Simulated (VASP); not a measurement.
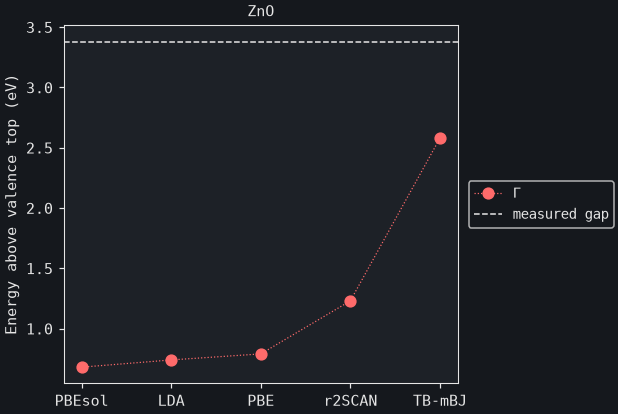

Lowest conduction level at Γ, counted from the valence-band top at Γ, by several methods on one cell of wurtzite ZnO, space group P6_3mc, 4 atoms in the cell; a = 3.249 Å, c = 5.206 Å (hexagonal axes). All runs are without spin-orbit coupling and carry no moments. The dashed line is the measured gap, 3.38 eV (doi:10.1021/acsomega.3c06556).

How far does each method lie from the measured gap?

The misses are −2.70 eV for PBEsol, −2.64 eV for LDA, −2.59 eV for PBE, −2.15 eV for r2SCAN and −0.80 eV for TB-mBJ. TB-mBJ is closest on these settings. The measured value also holds zero-point and thermal shifts, which these runs lack.

How do the methods rank at Γ?

From low to high: PBEsol 0.68, LDA 0.74, PBE 0.79, r2SCAN 1.23, TB-mBJ 2.58 eV. Too close to rank are PBEsol against LDA (different potentials) and LDA against PBE (different potentials, meshes and cutoffs).

| method | program | Γ (eV) |
| --- | --- | --- |
| PBEsol | VASP | 0.68 |
| LDA | VASP | 0.74 |
| PBE | VASP | 0.79 |
| r2SCAN | VASP | 1.23 |
| TB-mBJ | VASP | 2.58 |

Settings. PBEsol: VASP PAW PBE potentials, release 64 (Zn, O), 9×9×5 k mesh, 520 eV cutoff, Fermi-Dirac smearing of 0.05 eV (VASP). LDA: VASP PAW LDA potentials, release 64 (Zn, O), 9×9×5 k mesh, 520 eV cutoff, Fermi-Dirac smearing of 0.05 eV (VASP 6.6.1). PBE: VASP PAW PBE potentials, release 64 (Zn, O), 11×11×6 k mesh, 800 eV cutoff, Gaussian smearing of 0.01 eV (VASP 6.6.1). r2SCAN: VASP PAW PBE potentials, release 64 (Zn, O), 10×10×6 k mesh, 520 eV cutoff, Gaussian smearing of 0.02 eV (VASP 6.6.1). TB-mBJ: VASP PAW PBE potentials, release 64 (Zn, O), 10×10×6 k mesh, 520 eV cutoff, Gaussian smearing of 0.02 eV (VASP 6.6.1).

These are five of the 21 methods that were run on this cell. LDA, GGA and most meta-GGA functionals understate gaps. PBEsol, r2SCAN and TB-mBJ: the PAW data sets were made with another functional. TB-mBJ: this is a model potential built to give gaps, with no total energy.

Time and hardware: 5 of the runs behind this (VASP; inputs of 4 atoms) took 37 s to 15 min of wall time each (median 4 min), on one MPI rank of various Intel Xeon processors. For example: LDA band structure, 37 s; PBEsol band structure, 51 s; TB-mBJ band structure, 4 min; r2SCAN band structure, 6.7 min. Launch command: `mpirun -np 1 vasp_std > vasp.out`. Each time covers all that its run computed. The hosts were shared with other jobs.
